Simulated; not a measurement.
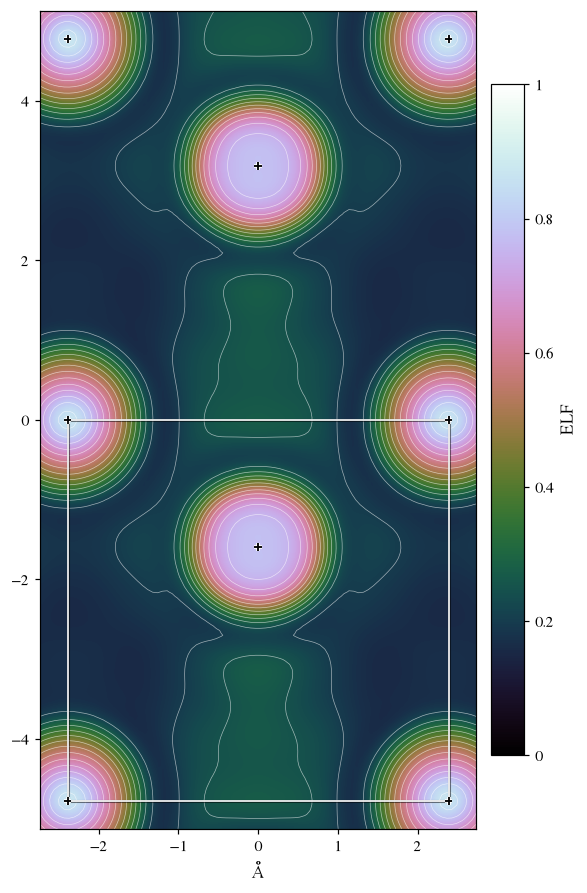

The electron localisation function on a plane through atoms (crosses mark nuclei in the plane).

These are results of Kohn-Sham DFT of a periodic cell, PBE, built-in PAW, not measurements.

Candidates:
A. AgRh, a = 2.76 Å, b = 2.76 Å, c = 4.78 Å, α = 90.00°, β = 90.00°, γ = 120.00°. Space group P-6m2; a cell that goes back to a database of computed crystals (as listed there, or changed since), not necessarily the ambient phase.
B. FeI2, a = 4.04 Å, b = 4.04 Å, c = 6.75 Å, α = 90.00°, β = 90.00°, γ = 120.00°. Space group P-3m1; not relaxed (largest force 0.6 eV/Å); spin-polarised.
C. SrCrO3, a = 3.89 Å, b = 3.89 Å, c = 3.89 Å, α = 90.00°, β = 90.00°, γ = 90.00°. Space group Pm-3m; a cell that goes back to a database of computed crystals (as listed there, or changed since), not necessarily the ambient phase; computed pressure about −6 GPa in this cell; spin-polarised.

Question: Which candidate gave the map?

Answer: Candidate A: AgRh on the (110) plane of the conventional cell, which holds Ag and Rh. Ag–Rh (2.87 Å): the ELF is about 0.20 at the midpoint (no localised pair shows between them).

Cost: 3 timed runs behind this (PBE single point; inputs of 2 to 5 atoms) took 3.1 to 10 s of wall time each, on 2 threads of Arm Neoverse V1 or Arm Neoverse V2. Launch command: `dft run input.yaml --threads 2 --pin off --max-ram 5632MiB --backend cpu --events-out ev --progress --plain --runs-dir out`. The hosts were shared, and the program was a development build.
